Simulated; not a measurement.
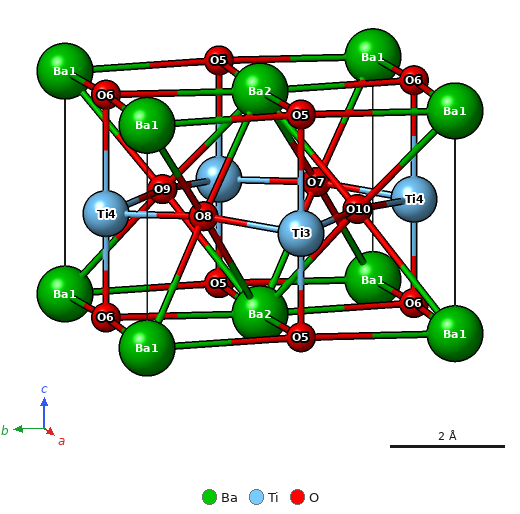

**Figure 1.** The structure as given in the input (ball-and-stick view of the cell of the calculation, seen slightly off an axis; atoms are numbered from 1 in the order of the input).

# BaTiO₃: a changed input and its effect

System: BaTiO₃ (P4mm, 10 atoms in the cell).
Method of the first run: DFT, PBE, plane waves, PAW, Ueff = 8 eV on Ti d, no spin polarisation.

The structure derives from an entry of the Crystallography Open Database. Text and figures count atoms from 1; the logs count them from 0 in places.

The input, the first run:
```yaml
crystal:
  lattice:
    - [3.97075596, 3.97075596, 0.0]
    - [3.97075596, -3.97075596, 0.0]
    - [0.0, 0.0, 3.98773137]
  atoms:
    - { symbol: Ba, position: [0.0, 0.0, 0.0] }
    - { symbol: Ba, position: [0.5, 0.5, 0.0] }
    - { symbol: Ti, position: [0.0, 0.5, 0.482] }
    - { symbol: Ti, position: [0.5, 0.0, 0.482] }
    - { symbol: O, position: [0.0, 0.5, 0.016] }
    - { symbol: O, position: [0.5, 0.0, 0.016] }
    - { symbol: O, position: [0.25, 0.25, 0.515] }
    - { symbol: O, position: [0.75, 0.75, 0.515] }
    - { symbol: O, position: [0.25, 0.75, 0.515] }
    - { symbol: O, position: [0.75, 0.25, 0.515] }
  symmetry: { tolerance: 0.0003 }
kpoints:
  mp_grid: { grid: [3, 3, 5], shift: [0, 0, 0] }
magnetization:
  spin_polarized: false
scf:
  occupations: { method: cold, width: 0.1275 }
hamiltonian:
  pseudopotentials: { kind: paw }
  xc: pbe
  hubbard: { sites: [{ species: Ti, l: d, u_eff: 8.0 }], double_counting: fll }
basis:
  ecutwfc: 420
output:
  forces: true
  stress: true
  eigenvalues: true
```

Launched with:
```bash
dft run input.yaml --threads 1 --pin off --max-ram 2560MiB --backend cpu --events-out ev --progress --plain --runs-dir out
```

Hardware: 1 thread of Arm Neoverse V2, 128 GiB of memory available, shared host.

Output, shortened to warnings, some set-up lines, iterations and results (the first run):
```
Basis set: ecut = 420 eV, 2465 PW (Γ), exchange–correlation on 80×80×54 points (8 copies of the dense FFT grid, shifted against one another)
Symmetry: 16 space group operations
k-points: 9 of 45 (time reversal used)
Initial density: superposition of atomic densities (chi_scale 0.1, normalization cell, long waves of neutral atoms under a Hubbard term (reshape's long-wave potential 0.00 eV rms, cloud 2.81 Å wide))
[...]
SCF iter   1: F=—  HF=-20308.075561 eV  |F-HF|=—  |Δ(HF+E_count)|=         —  Δρ=7.37e-2  dr2=1.04e1  ethr=3.10e-3  ⟨swp⟩=9.1  Hψ=2152  notcnv=0
SCF iter   2: F=—  HF=-20305.771075 eV  |F-HF|=—  |Δ(HF+E_count)|=    2.30e0  S|Δr|=    0.00e0  Δρ=3.63e-2  dr2=1.69e0  ethr=3.10e-3  ⟨swp⟩=4.1  Hψ=1046  notcnv=0  defer=27
SCF iter   3: F=—  HF=-20305.533123 eV  |F-HF|=—  |Δ(HF+E_count)|=   2.38e-1  S|Δr|=    0.00e0  Δρ=1.44e-2  dr2=2.70e-1  ethr=2.11e-3  ⟨swp⟩=3.1  Hψ=828  notcnv=0  defer=27
SCF iter   4: F=—  HF=-20305.568392 eV  |F-HF|=—  |Δ(HF+E_count)|=   3.53e-2  S|Δr|=    0.00e0  Δρ=7.90e-3  dr2=6.13e-2  ethr=3.38e-4  ⟨swp⟩=3.1  Hψ=831  notcnv=0  defer=19
SCF iter   5: F=—  HF=-20305.574853 eV  |F-HF|=—  |Δ(HF+E_count)|=   6.46e-3  S|Δr|=    0.00e0  Δρ=2.36e-3  dr2=7.35e-3  ethr=7.67e-5  ⟨swp⟩=2.0  Hψ=868  notcnv=0  defer=20
SCF iter   6: F=—  HF=-20305.574902 eV  |F-HF|=—  |Δ(HF+E_count)|=   4.93e-5  S|Δr|=    0.00e0  Δρ=5.87e-4  dr2=3.74e-4  ethr=9.19e-6  ⟨swp⟩=2.1  Hψ=755  notcnv=0  defer=20
SCF iter   7: F=—  HF=-20305.574950 eV  |F-HF|=—  |Δ(HF+E_count)|=   4.79e-5  S|Δr|=    0.00e0  Δρ=3.02e-4  dr2=9.75e-5  ethr=4.68e-7  ⟨swp⟩=2.0  Hψ=791  notcnv=0  defer=20
SCF iter   8: F=—  HF=-20305.574917 eV  |F-HF|=—  |Δ(HF+E_count)|=   3.37e-5  S|Δr|=    0.00e0  Δρ=5.53e-5  dr2=2.86e-6  ethr=1.22e-7  ⟨swp⟩=2.0  Hψ=694  notcnv=0  defer=20
SCF iter   9: F=-20305.574918 eV  HF=-20305.574918 eV  |F-HF|=1.05e-7  |Δ(HF+E_count)|=   1.76e-6  S|Δr|=    0.00e0  Δρ=9.38e-6  dr2=9.18e-8  ethr=1.25e-10  ⟨swp⟩=13.4  …
SCF 1 converged in 9 iterations: F = -20305.574918 eV  dr2 = 9.18e-8
SCF converged after 9 iterations
Stability not checked: this state was not tested for a lower state beside it, because cold or Methfessel-Paxton smearing, or corrected tetrahedra, fill the levels in a way that the test cannot read (fill_not_monotonic; see scf.lower_state_search)
Free energy (F): -20305.574918 eV
Harris-Foulkes:  -20305.574918 eV  (|F-HF|=1.05e-7)
Internal energy: -20305.574918 eV  (E = F + TS)
E sigma→0 (E₀):  -20305.574918 eV
Fermi energy:    12.608678 eV
Step filling:    the computed levels leave a gap of 3.0491 eV = 23.9 smearing widths at the electron count; against every level under it full and every level over it empty, smearing changes F+E_penalty+E_count by -3.53e-66 meV and its σ→0 estimate by -1.22e-62 meV
--- Per-component energies (eV) ---
  E_band       = -266.217527
  E_kinetic    = 1946.440807
  E_local      = -4126.816124  (includes V_loc(G=0)·N_el)
  E_nonlocal   = 401.809087
  E_hartree    = 1606.997715
  E_xc         = -986.070259
  E_vxc        = -1096.403300  (∫ρ·V_xc dr)
  E_hubbard    = 12.476935  (on-site DFT+U / exact-exchange correction)
  E_vhub       = 8.817893  (the Hubbard potential's part of the band-sum identity)
  E_paw        = -13487.005937  (= ΣΔE_a)
  E_vpaw       = -614.063531  (= ΣTr[D̂ρ^β])
  E_aug_tail   = 0.015080  (compensation charges beyond the density's cutoff)
  E_ewald      = -5673.422223
  E_smearing   = 0.000000  (= −TS)
  E_closure    = 0.000000  (closes the sum)
  Σ components = -20305.574918   (vs F -20305.574918, Δ=0.00e0)
--- Forces (eV/Å), atoms counted from 1 ---
  atom   1  Ba    -0.00000000    -0.00000000    -0.12564580
  atom   2  Ba    -0.00000000    -0.00000000    -0.12564580
  atom   3  Ti     0.00000000     0.00000000     0.81128336
  atom   4  Ti     0.00000000     0.00000000     0.81128336
  atom   5  O     -0.00000000     0.00000000    -0.33890969
  atom   6  O     -0.00000000    -0.00000000    -0.33890969
  atom   7  O     -0.00000000     0.00000000    -0.17334970
  atom   8  O     -0.00000000     0.00000000    -0.17334970
  atom   9  O     -0.00000000    -0.00000000    -0.17334970
  atom  10  O     -0.00000000    -0.00000000    -0.17334970
  max |Σ_I F_I| component: 5.69e-5 eV/Å
--- Stress (GPa, compression-positive) ---
        9.295419      -0.000000       0.000000
       -0.000000       9.295419      -0.000000
        0.000000      -0.000000      11.072022
  P = ⅓ Tr σ = 9.8876 GPa (98.876 kbar)
Occupation matrices written to [file]
```

The input of the second run differs as follows (lines with − go, lines with + come):
```diff
+  mixing: { preconditioner: ldos }
-  hubbard: { sites: [{ species: Ti, l: d, u_eff: 8.0 }], double_counting: fll }
```

What does this change do to the results?

The total energies belong to different models, so their difference says nothing on which is more stable or more accurate. The gap on the mesh goes from 3.05 to 1.89 eV. The pressure goes from 9.89 to 6.69 GPa. The largest force goes from 0.811 to 0.188 eV/Å. U penalises partly filled orbitals: filled states of the shell move down and empty ones up, so the larger U gives the wider gap. The SCF takes 7 iterations against 9. On the same kind of shared host the second run took about 0.66 times as long. The two runs start from different initial densities, which also moves the count.

Output, shortened to warnings, some set-up lines, iterations and results (the second run):
```
Basis set: ecut = 420 eV, 2465 PW (Γ), exchange–correlation on 80×80×54 points (8 copies of the dense FFT grid, shifted against one another)
Symmetry: 16 space group operations
k-points: 9 of 45 (time reversal used)
Initial density: superposition of atomic densities (neutral atoms: chi_scale 0, normalization atom), corrected by the library's trained network
[...]
SCF iter   1: F=—  HF=-20319.066138 eV  |F-HF|=—  |Δ(HF+E_count)|=         —  Δρ=1.57e-3  dr2=1.81e-3  ethr=1.77e-3  ⟨swp⟩=6.2  Hψ=1876  notcnv=0
SCF iter   2: F=—  HF=-20319.069217 eV  |F-HF|=—  |Δ(HF+E_count)|=   3.08e-3  S|Δr|=    0.00e0  Δρ=3.13e-3  dr2=1.66e-2  ethr=2.26e-6  ⟨swp⟩=2.3  Hψ=887  notcnv=0  defer=1
SCF iter   3: F=—  HF=-20319.066380 eV  |F-HF|=—  |Δ(HF+E_count)|=   2.84e-3  S|Δr|=    0.00e0  Δρ=1.39e-3  dr2=2.45e-3  ethr=2.26e-6  ⟨swp⟩=2.1  Hψ=792  notcnv=0  defer=1
SCF iter   4: F=—  HF=-20319.065908 eV  |F-HF|=—  |Δ(HF+E_count)|=   4.72e-4  S|Δr|=    0.00e0  Δρ=1.48e-4  dr2=1.94e-5  ethr=2.26e-6  ⟨swp⟩=2.0  Hψ=631  notcnv=0
SCF iter   5: F=—  HF=-20319.065104 eV  |F-HF|=—  |Δ(HF+E_count)|=   8.04e-4  S|Δr|=    0.00e0  Δρ=3.28e-5  dr2=5.15e-7  ethr=2.43e-8  ⟨swp⟩=2.0  Hψ=783  notcnv=0
SCF iter   6: F=—  HF=-20319.065105 eV  |F-HF|=—  |Δ(HF+E_count)|=   7.86e-7  S|Δr|=    0.00e0  Δρ=3.13e-5  dr2=1.20e-6  ethr=1.25e-10  ⟨swp⟩=8.7  Hψ=2215  notcnv=0
SCF iter   7: F=-20319.065104 eV  HF=-20319.065104 eV  |F-HF|=3.51e-8  |Δ(HF+E_count)|=   2.19e-7  S|Δr|=    0.00e0  Δρ=5.95e-6  dr2=4.01e-8  ethr=1.25e-10  ⟨swp⟩=3.4  …
SCF 1 converged in 7 iterations: F = -20319.065104 eV  dr2 = 4.01e-8
SCF converged after 7 iterations
Stability not checked: this state was not tested for a lower state beside it, because cold or Methfessel-Paxton smearing, or corrected tetrahedra, fill the levels in a way that the test cannot read (fill_not_monotonic; see scf.lower_state_search)
Free energy (F): -20319.065104 eV
Harris-Foulkes:  -20319.065104 eV  (|F-HF|=3.51e-8)
Internal energy: -20319.065104 eV  (E = F + TS)
E sigma→0 (E₀):  -20319.065104 eV
Fermi energy:    11.667814 eV
Step filling:    the computed levels leave a gap of 1.8866 eV = 14.8 smearing widths at the electron count; against every level under it full and every level over it empty, smearing changes F+E_penalty+E_count by -2.93e-27 meV and its σ→0 estimate by -2.62e-24 meV
--- Per-component energies (eV) ---
  E_band       = -256.277503
  E_kinetic    = 1945.977325
  E_local      = -4153.107497  (includes V_loc(G=0)·N_el)
  E_nonlocal   = 407.616997
  E_hartree    = 1628.349394
  E_xc         = -984.560005
  E_vxc        = -1094.497788  (∫ρ·V_xc dr)
  E_paw        = -13489.934017  (= ΣΔE_a)
  E_vpaw       = -618.972879  (= ΣTr[D̂ρ^β])
  E_aug_tail   = 0.014920  (compensation charges beyond the density's cutoff)
  E_ewald      = -5673.422223
  E_smearing   = 0.000000  (= −TS)
  E_closure    = -0.000000  (closes the sum)
  Σ components = -20319.065104   (vs F -20319.065104, Δ=0.00e0)
--- Forces (eV/Å), atoms counted from 1 ---
  atom   1  Ba    -0.00000000    -0.00000000    -0.08521530
  atom   2  Ba    -0.00000000    -0.00000000    -0.08521530
  atom   3  Ti     0.00000000    -0.00000000     0.16273218
  atom   4  Ti     0.00000000    -0.00000000     0.16273218
  atom   5  O      0.00000000     0.00000000     0.18767005
  atom   6  O      0.00000000    -0.00000000     0.18767005
  atom   7  O     -0.00000000     0.00000000    -0.13260750
  atom   8  O     -0.00000000     0.00000000    -0.13260750
  atom   9  O     -0.00000000    -0.00000000    -0.13260750
  atom  10  O     -0.00000000    -0.00000000    -0.13260750
  max |Σ_I F_I| component: 5.61e-5 eV/Å
--- Stress (GPa, compression-positive) ---
        6.145918       0.000000       0.000000
       -0.000000       6.145918      -0.000000
        0.000000      -0.000000       7.788060
  P = ⅓ Tr σ = 6.6933 GPa (66.933 kbar)
```

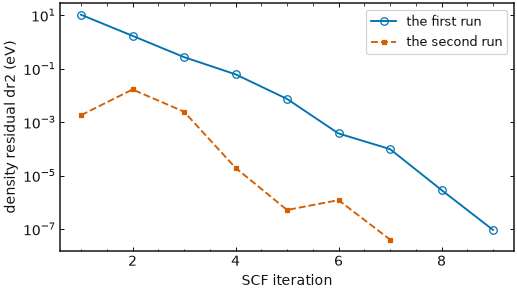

**Figure 2.** Convergence of the two runs: density residual dr2 against the SCF iteration. The first run takes 9 iterations in all, and the second run takes 7.

The two runs side by side:

```tsv
quantity	the first run	the second run
outcome	converged	converged
free energy per atom (eV)	−2030.5575	−2031.9065
gap on the mesh (eV)	3.05	1.89
pressure (GPa)	9.89	6.69
largest force (eV/Å)	0.811	0.188
SCF iterations	9	7
irreducible k-points	9	9
plane waves at Γ	2465	2465
wall time (shared host)	11 s	7.2 s
```

For the first run: The cell is under a pressure of 9.9 GPa at this level, so it is not at its volume of zero pressure. For the second run: The cell is under a pressure of 6.7 GPa at this level, so it is not at its volume of zero pressure.
